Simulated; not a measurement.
## TiO₂: geometry relaxation (part 1 of 4)

TiO₂ (slab, 36 atoms in the cell), computed with DFT PBE+D3(BJ), scalar-relativistic, plane waves, PAW, no spin polarisation.

The structure derives from an entry of the Crystallography Open Database. The input holds or restrains some coordinates.

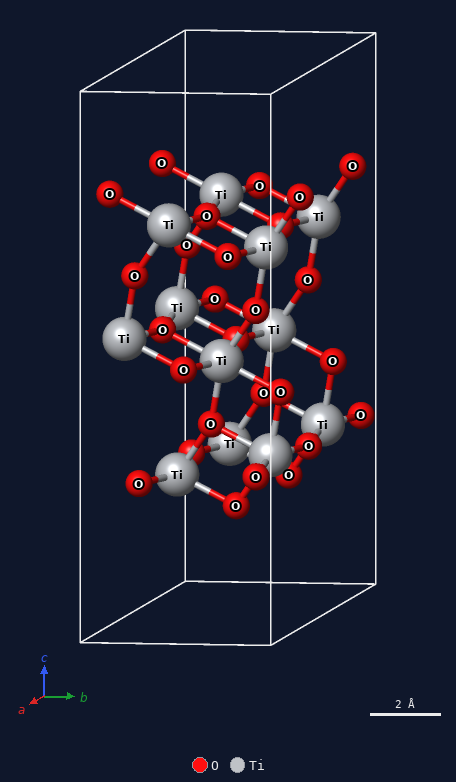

**Figure 1.** The starting structure (ball-and-stick view of the cell of the calculation, with the vacuum cut short, seen slightly off an axis). An atom can appear more than once, as a periodic image. Near neighbours in the periodic cell (some may lie outside the picture): O has 2 Ti at 1.94 to 1.99 Å; Ti has 5 O at 1.94 to 1.99 Å; O has 3 Ti at 1.94 to 1.99 Å; Ti has 6 O at 1.94 to 1.99 Å.

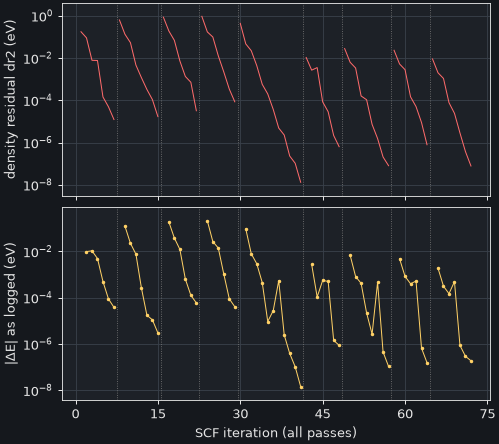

**Figure 2.** Convergence of the self-consistent field: density residual dr2 and size of the energy change against the SCF iteration. The dotted lines part the SCF passes of the relaxation: geometry steps, rejected trials and re-solves on a re-selected basis. The 9 passes take 7 to 12 iterations each, 72 in all.

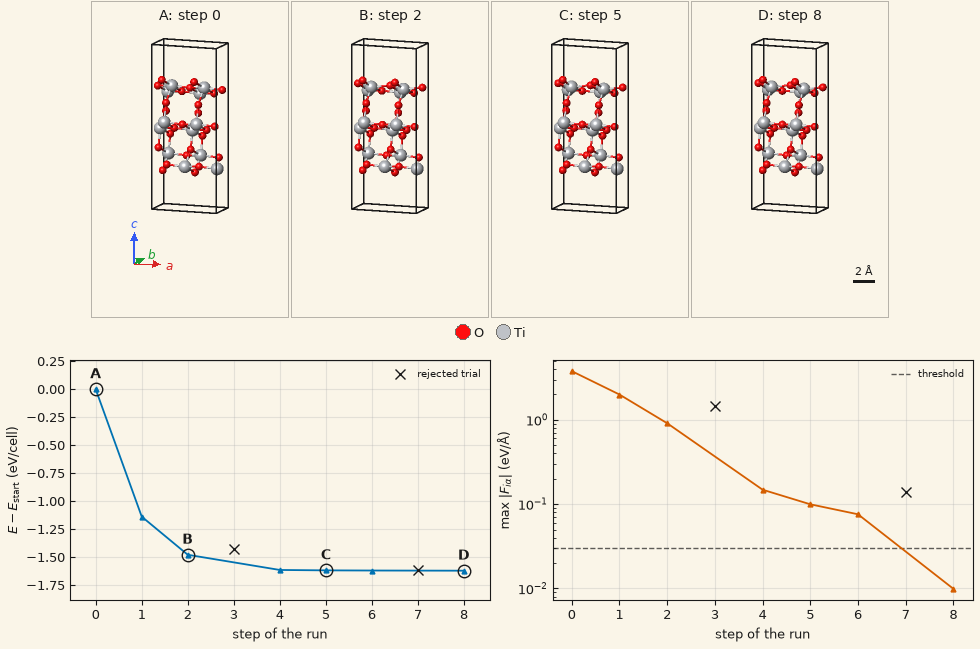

**Figure 3.** Frames of the restrained relaxation (ball-and-stick view of the cell of the calculation, with the vacuum cut short (origin shifted), seen slightly off an axis) above the curves, on which the letters mark them (the first geometry is step 0 here and step 1 in the log).

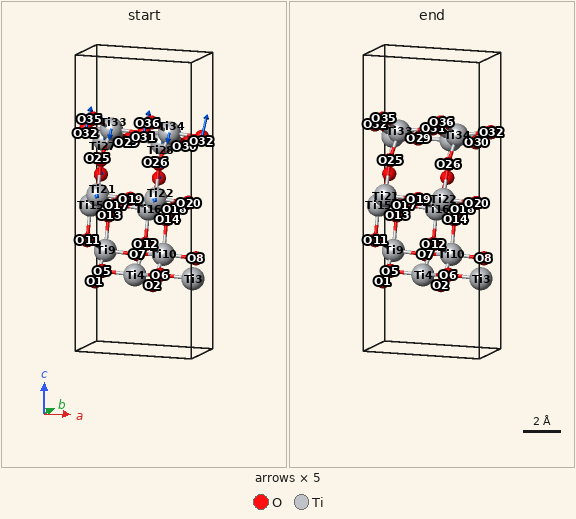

**Figure 4.** Before (left) and after (right) the restrained relaxation, at one scale (ball-and-stick view of the cell of the calculation, with the vacuum cut short (origin shifted), seen slightly off an axis). The blue arrows give the displacements, magnified 5 times. The largest moves, 0.27 Å, are those of O31 and O32. By element the largest moves are O 0.27 Å, Ti 0.18 Å. The cell doesn't change. Among the contacts that change: Ti27–Ti33 3.052 → 2.857 Å, Ti33–O35 1.992 → 1.821 Å, O25–Ti33 1.936 → 1.779 Å, O23–Ti27 1.936 → 2.080 Å. Among the angles that change: O30–Ti34–O36 180.0° → 168.6°, O26–Ti34–O31 92.5° → 103.4°, Ti28–Ti34–O30 141.6° → 151.6°. The energy falls by 1.620 eV per cell of the calculation in 8 geometry steps. The largest force component left free by the constraints goes from 3.8 to 0.0099 eV/Å. The line search rejected the trial steps at points 3, 7 (counted from 0) and went back. (Atoms are counted from 1 in the order of the input.)

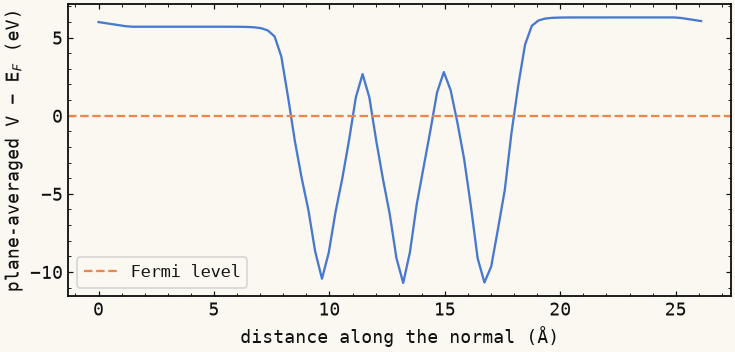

**Figure 5.** Plane average of the electrostatic potential energy of an electron across the cell, from the Fermi level. The vacuum level lies 6.29 eV above the Fermi level on the upper side and 5.70 eV on the lower.

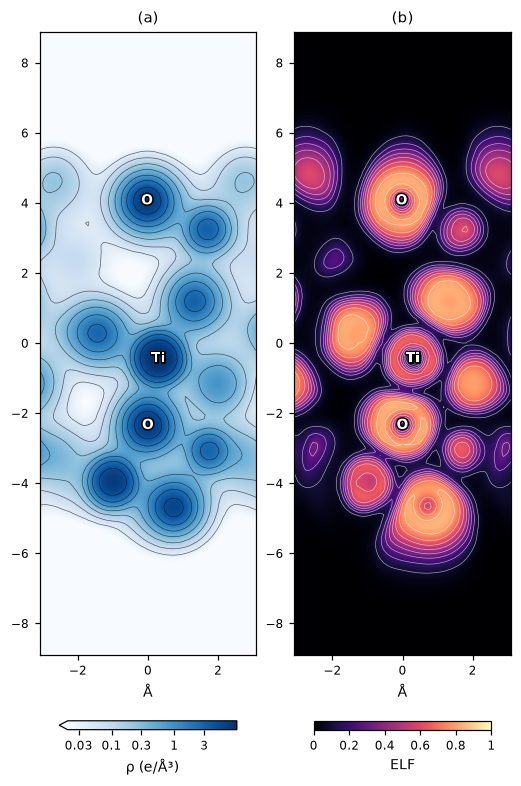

**Figure 6.** (a) valence charge density (pseudo); (b) ELF on the (100) plane of the calculation cell, a cut from vacuum to vacuum. Atoms in the plane: O and Ti. Ti–O (1.94 Å): ρ is about 0.73 e/Å³ halfway; the ELF is about 0.20 at the midpoint. The density dies away to nearly zero in the vacuum. The strong features right at Ti lie inside the PAW spheres (semicore, d or f shells) and say nothing about bonding. In a PAW calculation such maps are meaningful between the atoms, not at the nuclei.

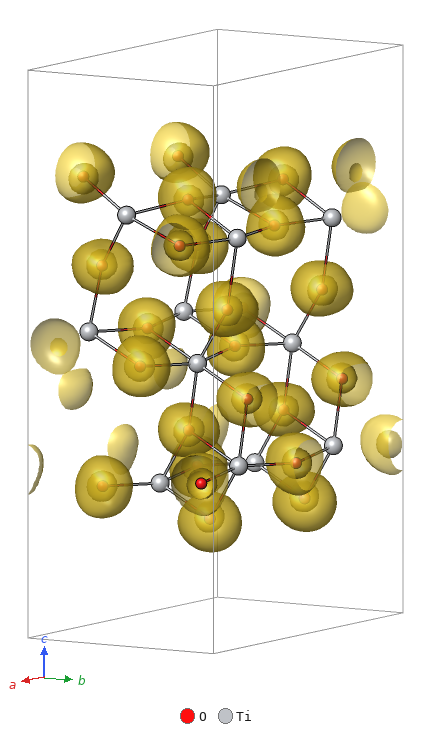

**Figure 7.** Isosurface of the electron localisation function at 0.75 (yellow), seen at an oblique angle. Only the valence region is drawn (cores and ρ < 0.01 e/Å³ removed). Sticks mark near contacts. Profiles from the grid: Ti–O (1.78 Å): the ELF is about 0.30 at the midpoint. Ti–Ti (2.86 Å): the ELF is about 0.15 at the midpoint.

The input that produced these results follows, with the program's output.

## The input
```yaml
crystal:
  lattice:
    - [7.5747340274, 0.0, 0.0]
    - [-1.8936835069, 5.146741462, 0.0]
    - [0.0, 0.0, 26.3895227944]
  atoms:
    - { symbol: O, position: [0.1576537217, 0.6306148869, 0.3220975258] }
    - { symbol: O, position: [0.6576537217, 0.6306148869, 0.3220975258] }
    - { symbol: Ti, position: [0.0676893108, 0.2707572432, 0.3498686594] }
    - { symbol: Ti, position: [0.5676893108, 0.2707572432, 0.3498686594] }
    - { symbol: O, position: [0.2995760494, 0.1983041977, 0.355460046] }
    - { symbol: O, position: [0.7995760494, 0.1983041977, 0.355460046] }
    - { symbol: O, position: [0.4777248999, 0.9108995995, 0.3776397929] }
    - { symbol: O, position: [0.9777248999, 0.9108995995, 0.3776397929] }
    - { symbol: Ti, position: [0.2096116385, 0.838446554, 0.3832311795] }
    - { symbol: Ti, position: [0.7096116385, 0.838446554, 0.3832311795] }
    - { symbol: O, position: [0.1196472276, 0.4785889103, 0.4110023131] }
    - { symbol: O, position: [0.6196472276, 0.4785889103, 0.4110023131] }
    - { symbol: O, position: [0.2253430325, 0.9013721301, 0.4555476064] }
    - { symbol: O, position: [0.7253430325, 0.9013721301, 0.4555476064] }
    - { symbol: Ti, position: [0.1353786216, 0.5415144864, 0.4833187399] }
    - { symbol: Ti, position: [0.6353786216, 0.5415144864, 0.4833187399] }
    - { symbol: O, position: [0.3672653602, 0.4690614409, 0.4889101265] }
    - { symbol: O, position: [0.8672653602, 0.4690614409, 0.4889101265] }
    - { symbol: O, position: [0.5454142107, 0.1816568427, 0.5110898735] }
    - { symbol: O, position: [0.0454142107, 0.1816568427, 0.5110898735] }
    - { symbol: Ti, position: [0.2773009493, 0.1092037972, 0.5166812601] }
    - { symbol: Ti, position: [0.7773009493, 0.1092037972, 0.5166812601] }
    - { symbol: O, position: [0.1873365384, 0.7493461535, 0.5444523936] }
    - { symbol: O, position: [0.6873365384, 0.7493461535, 0.5444523936] }
    - { symbol: O, position: [0.2930323433, 0.1721293734, 0.5889976869] }
    - { symbol: O, position: [0.7930323433, 0.1721293734, 0.5889976869] }
    - { symbol: Ti, position: [0.2030679324, 0.8122717296, 0.6167688205] }
    - { symbol: Ti, position: [0.7030679324, 0.8122717296, 0.6167688205] }
    - { symbol: O, position: [0.434954671, 0.7398186842, 0.6223602071] }
    - { symbol: O, position: [0.934954671, 0.7398186842, 0.6223602071] }
    - { symbol: O, position: [0.6131035215, 0.4524140859, 0.644539954] }
    - { symbol: O, position: [0.1131035215, 0.4524140859, 0.644539954] }
    - { symbol: Ti, position: [0.3449902601, 0.3799610404, 0.6501313406] }
    - { symbol: Ti, position: [0.8449902601, 0.3799610404, 0.6501313406] }
    - { symbol: O, position: [0.2550258492, 0.0201033967, 0.6779024742] }
    - { symbol: O, position: [0.7550258492, 0.0201033967, 0.6779024742] }
basis:
  ecutwfc: 420
kpoints:
  mp_grid: { grid: [4, 5, 1] }
hamiltonian:
  xc: pbe
  dispersion: d3bj
scf:
  occupations: { method: gaussian, width: 0.05 }
output:
  forces: true
  eigenvalues: true
  write_density: true
  write_potential: true
  elf: true
  volumetric_format: npy
relax:
  adjacent_minimum: "off"
  f_tol: 0.03
  max_steps: 70
  constraints:
    - { sites: [0, 1, 2, 3, 4, 5, 6, 7, 8, 9, 10, 11, 12, 13, 14, 15, 16, 17] }
efield:
  axis: 3
  dipole_correction: true
```

Command:
```bash
dft run input.yaml --threads 8 --pin off --max-ram 22528MiB --backend cpu --events-out ev --progress --plain --runs-dir out
```

## Output
```
Engine: dft, aarch64-unknown-linux-gnu
Pseudopotentials: kind: paw
Pseudopotential: O, paw, valence charge 6, recommended cutoff 420 eV (normal), O.paw
Pseudopotential: Ti, paw, valence charge 12, recommended cutoff 420 eV (normal), Ti.paw
Functional definition: PBE
  parameter kappa = 0.804
  parameter beta = 0.06672455060314922
  exchange = pbe_x(kappa = kappa, mu = beta*pi^2/3)
  correlation = pbe_c(beta = beta)
Crystal: 36 atoms, lattice volume = 1028.801 Å³
Basis set: ecut = 420 eV, 20081 PW (Γ), exchange–correlation on 108×80×360 points (8 copies of the dense FFT grid, shifted against one another)
Bands: 180, of which v1, the nominal top of the filled ones, is band 144 counted from 1 (143 counted from 0)
Symmetry: 2 space group operations
k-points: 11 of 20 (time reversal used)
Non-local potential: O, projectors of the file, l = 0: 2, l = 1: 2, l = 2: 1
Non-local potential: Ti, projectors of the file, l = 0: 3, l = 1: 2, l = 2: 3, l = 3: 1
PAW form: soft (Blöchl's): semilocal exchange-correlation on the pseudo side does not see the compensation charge
PAW one-centre angular grid: O, 110 points (default); XC on 64 Gauss nodes
PAW one-centre angular grid: Ti, 590 points (default); XC on 64 Gauss nodes
Initial density: superposition of atomic densities (neutral atoms: chi_scale 0, normalization atom), corrected by the library's trained network
Initial wavefunctions: pseudopotential atomic-orbital guess
Functional: x = pbe(κ = 0.804, μ = 0.2195149727645171), c = pbe(β = 0.06672455060314922)
SCF iter   1: F=—  HF=-43665.761263 eV  |F-HF|=—  |Δ(HF+E_count)|=         —  Δρ=3.78e-3  dr2=1.76e-1  ethr=1.77e-3  p=0.000 e·Å  D=1.07e-13 V/Å  ΔV_dip=-0.00 eV  dr2_dipole=5.56e-8  V_vac-E_F(+/−)=5.76/5.76 eV  ⟨swp⟩=5.5  Hψ=7885  notcnv=0  defer=7
efield: sawtooth ramp at fractional position 0.9500 (placed from the atoms, in the widest stretch of the axis that holds none; the zero of the levels goes with the place), width 0.1000; the density the first Hamiltonian is built on has a dipole p = 0.000 e·Å; the dipole correction subtracts the counter field D = 1.07e-13 V/Å, which shifts the + side's vacuum level by -0.00 eV against the − side's; the planar-averaged density in the ramp window peaks in size at 5.8e-6 e/Å³
preconditioner: auto → Resta (q_TF=auto, 2.207 Å⁻¹)  ε∞=4.0  [insulator: Δε(μ)=1.847 eV  Ē_g=9.334 eV  σ=0.050 eV  W_gap=1.00  n_scr=178 (ndim 8)  ℏωp=16.0 eV  f_vac=0.577  D(μ)=0.00/eV (n_scr^D=0)  ε∞_Penn≈4.0  vacuum switching on, ρ_ref=6.3e-3 e/Å³]
SCF iter   2: F=—  HF=-43665.771181 eV  |F-HF|=—  |Δ(HF+E_count)|=   9.92e-3  Δρ=3.06e-3  dr2=9.03e-2  ethr=6.12e-5  p=0.000 e·Å  D=1.79e-5 V/Å  ΔV_dip=-0.00 eV  dr2_dipole=4.91e-8  V_vac-E_F(+/−)=5.76/5.76 eV  ⟨swp⟩=2.0  Hψ=3237  notcnv=0  defer=314
SCF iter   3: F=—  HF=-43665.760474 eV  |F-HF|=—  |Δ(HF+E_count)|=   1.07e-2  Δρ=1.14e-3  dr2=7.81e-3  ethr=3.14e-5  p=0.000 e·Å  D=7.79e-6 V/Å  ΔV_dip=-0.00 eV  dr2_dipole=7.00e-9  V_vac-E_F(+/−)=5.76/5.76 eV  ⟨swp⟩=2.1  Hψ=2585  notcnv=0  defer=314
SCF iter   4: F=—  HF=-43665.765441 eV  |F-HF|=—  |Δ(HF+E_count)|=   4.97e-3  Δρ=8.24e-4  dr2=7.64e-3  ethr=2.71e-6  p=-0.000 e·Å  D=-5.34e-6 V/Å  ΔV_dip=0.00 eV  dr2_dipole=3.21e-9  V_vac-E_F(+/−)=5.76/5.76 eV  ⟨swp⟩=2.1  Hψ=2820  notcnv=0  defer=304
SCF iter   5: F=—  HF=-43665.764938 eV  |F-HF|=—  |Δ(HF+E_count)|=   5.03e-4  Δρ=1.37e-4  dr2=1.43e-4  ethr=2.65e-6  p=-0.000 e·Å  D=-4.36e-6 V/Å  ΔV_dip=0.00 eV  dr2_dipole=2.41e-9  V_vac-E_F(+/−)=5.76/5.76 eV  ⟨swp⟩=2.0  Hψ=2502  notcnv=0  defer=304
SCF iter   6: F=—  HF=-43665.765027 eV  |F-HF|=—  |Δ(HF+E_count)|=   8.90e-5  Δρ=7.57e-5  dr2=4.92e-5  ethr=4.96e-8  p=-0.000 e·Å  D=-8.99e-8 V/Å  ΔV_dip=0.00 eV  dr2_dipole=5.21e-12  V_vac-E_F(+/−)=5.76/5.76 eV  ⟨swp⟩=2.0  Hψ=2610  notcnv=0  defer=304
SCF iter   7: F=-43665.765062 eV  HF=-43665.765065 eV  |F-HF|=3.66e-6  |Δ(HF+E_count)|=   3.85e-5  Δρ=3.70e-5  dr2=1.23e-5  ethr=7.81e-9  p=0.000 e·Å  D=1.11e-6 V/Å  ΔV_dip=-0.00 eV  dr2_dipole=1.13e-10  V_vac-E_F(+/−)=5.76/5.76 eV  ⟨swp⟩=19.6  Hψ=20800  notcnv=0
SCF 1 converged in 7 iterations: F = -43665.765062 eV  dr2 = 1.23e-5
  greatest PAW one-centre occupation: 0.999 electrons in one spin orbital (limit 2), on the Ti atom at site 21 (counted from 0), in its partial waves of l = 0
relax step   1: F+E_penalty+E_count = -43665.76506158 eV  Δ(F+E_penalty+E_count) = +0.000e0 eV  max|allowed force component| = 3.773e0 eV/Å  Δτ_max = 0.0000 Å  (7 SCF iters, dr2 threshold 2.25e-5 eV, accepted)
Initial density: handed on by an earlier stage of this run
Initial wavefunctions: those handed on with the density
iter 1 solved again at ethr=2.22e-4 eV; its pass at ethr=3.10e-3 eV (dr2=6.39e-1 eV) is discarded
SCF iter   1: F=—  HF=-43667.057896 eV  |F-HF|=—  |Δ(HF+E_count)|=         —  Δρ=6.48e-3  dr2=6.34e-1  ethr=2.22e-4  p=0.000 e·Å  D=2.02e-7 V/Å  ΔV_dip=-0.00 eV  dr2_dipole=2.74e-2  V_vac-E_F(+/−)=5.75/5.75 eV  ⟨swp⟩=1.1  Hψ=6009  notcnv=0  defer=329
efield: sawtooth ramp at fractional position 0.9500 (handed on by an earlier solve), width 0.1000; the density the first Hamiltonian is built on has a dipole p = 0.000 e·Å; the dipole correction subtracts the counter field D = 2.02e-7 V/Å, which shifts the + side's vacuum level by -0.00 eV against the − side's; the planar-averaged density in the ramp window peaks in size at 7.4e-6 e/Å³
preconditioner: auto → Resta (q_TF=auto, 2.207 Å⁻¹)  ε∞=3.9  [insulator: Δε(μ)=1.933 eV  Ē_g=9.394 eV  σ=0.050 eV  W_gap=1.00  n_scr=178 (ndim 8)  ℏωp=16.0 eV  f_vac=0.578  D(μ)=0.00/eV (n_scr^D=0)  ε∞_Penn≈3.9  vacuum switching on, ρ_ref=6.4e-3 e/Å³]
SCF iter   2: F=—  HF=-43666.933326 eV  |F-HF|=—  |Δ(HF+E_count)|=   1.25e-1  Δρ=3.57e-3  dr2=1.34e-1  ethr=2.20e-4  p=-0.073 e·Å  D=-1.29e-2 V/Å  ΔV_dip=0.34 eV  dr2_dipole=4.85e-5  V_vac-E_F(+/−)=6.05/5.71 eV  ⟨swp⟩=3.5  Hψ=3819  notcnv=0  defer=344
SCF iter   3: F=—  HF=-43666.910595 eV  |F-HF|=—  |Δ(HF+E_count)|=   2.27e-2  Δρ=1.90e-3  dr2=5.35e-2  ethr=4.65e-5  p=-0.076 e·Å  D=-1.34e-2 V/Å  ΔV_dip=0.35 eV  dr2_dipole=1.23e-3  V_vac-E_F(+/−)=6.07/5.72 eV  ⟨swp⟩=3.0  Hψ=3365  notcnv=0  defer=343
SCF iter   4: F=—  HF=-43666.902902 eV  |F-HF|=—  |Δ(HF+E_count)|=   7.69e-3  Δρ=6.80e-4  dr2=4.64e-3  ethr=1.86e-5  p=-0.096 e·Å  D=-1.69e-2 V/Å  ΔV_dip=0.45 eV  dr2_dipole=8.71e-6  V_vac-E_F(+/−)=6.16/5.71 eV  ⟨swp⟩=2.0  Hψ=2741  notcnv=0  defer=343
SCF iter   5: F=—  HF=-43666.902637 eV  |F-HF|=—  |Δ(HF+E_count)|=   2.65e-4  Δρ=3.41e-4  dr2=1.18e-3  ethr=1.61e-6  p=-0.097 e·Å  D=-1.71e-2 V/Å  ΔV_dip=0.45 eV  dr2_dipole=2.77e-5  V_vac-E_F(+/−)=6.16/5.71 eV  ⟨swp⟩=2.1  Hψ=2765  notcnv=0  defer=343
SCF iter   6: F=—  HF=-43666.902619 eV  |F-HF|=—  |Δ(HF+E_count)|=   1.75e-5  Δρ=1.62e-4  dr2=3.25e-4  ethr=4.09e-7  p=-0.101 e·Å  D=-1.78e-2 V/Å  ΔV_dip=0.47 eV  dr2_dipole=1.46e-6  V_vac-E_F(+/−)=6.18/5.71 eV  ⟨swp⟩=2.0  Hψ=2473  notcnv=0  defer=343
SCF iter   7: F=—  HF=-43666.902608 eV  |F-HF|=—  |Δ(HF+E_count)|=   1.11e-5  Δρ=9.58e-5  dr2=1.08e-4  ethr=1.13e-7  p=-0.101 e·Å  D=-1.78e-2 V/Å  ΔV_dip=0.47 eV  dr2_dipole=3.84e-6  V_vac-E_F(+/−)=6.18/5.71 eV  ⟨swp⟩=2.0  Hψ=2473  notcnv=0  defer=343
SCF iter   8: F=-43666.902599 eV  HF=-43666.902605 eV  |F-HF|=6.26e-6  |Δ(HF+E_count)|=   3.00e-6  Δρ=3.54e-5  dr2=1.69e-5  ethr=3.47e-8  p=-0.102 e·Å  D=-1.80e-2 V/Å  ΔV_dip=0.47 eV  dr2_dipole=1.11e-6  V_vac-E_F(+/−)=6.19/5.71 eV  ⟨swp⟩=18.9  Hψ=19428  notcnv=0
SCF 2 converged in 8 iterations: F = -43666.902599 eV  dr2 = 1.69e-5
relax step   2: F+E_penalty+E_count = -43666.90259904 eV  Δ(F+E_penalty+E_count) = -1.138e0 eV  max|allowed force component| = 1.992e0 eV/Å  Δτ_max = 0.1170 Å  (8 SCF iters, dr2 threshold 1.00e-4 eV, accepted)
[... from here on the SCF iterations and repeated set-up lines of each step are left out, up to the last step ...]
SCF 3 converged in 7 iterations: F = -43667.243188 eV  dr2 = 3.20e-5
relax step   3: F+E_penalty+E_count = -43667.24318808 eV  Δ(F+E_penalty+E_count) = -3.406e-1 eV  max|allowed force component| = 9.100e-1 eV/Å  Δτ_max = 0.1530 Å  (7 SCF iters, dr2 threshold 1.00e-4 eV, accepted)
SCF 4 converged in 7 iterations: F = -43667.194267 eV  dr2 = 8.49e-5
relax step   4: F+E_penalty+E_count = -43667.19426740 eV  Δ(F+E_penalty+E_count) = +4.892e-2 eV  max|allowed force component| = 1.442e0 eV/Å  Δτ_max = 0.1290 Å  (7 SCF iters, dr2 threshold 1.00e-4 eV, rejected (line search))
SCF 5 converged in 12 iterations: F = -43667.378910 eV  dr2 = 1.31e-8
relax step   5: F+E_penalty+E_count = -43667.37891012 eV  Δ(F+E_penalty+E_count) = -1.357e-1 eV  max|allowed force component| = 1.483e-1 eV/Å  Δτ_max = 0.0617 Å  (12 SCF iters, accepted)
SCF 6 converged in 7 iterations: F = -43667.382433 eV  dr2 = 6.35e-7
relax step   6: F+E_penalty+E_count = -43667.38243341 eV  Δ(F+E_penalty+E_count) = -3.523e-3 eV  max|allowed force component| = 9.956e-2 eV/Å  Δτ_max = 0.0161 Å  (7 SCF iters, dr2 threshold 1.37e-6 eV, accepted)
SCF 7 converged in 9 iterations: F = -43667.383849 eV  dr2 = 8.01e-8
```

Time and hardware: a run of the PBE+D3(BJ) relaxation behind this (36 atoms in its input) needed 3.9 min of wall time on 8 threads of Intel Xeon 6975P-C (Granite Rapids), with a peak memory of 6.5 GiB. The host was shared, and the program was a development build.
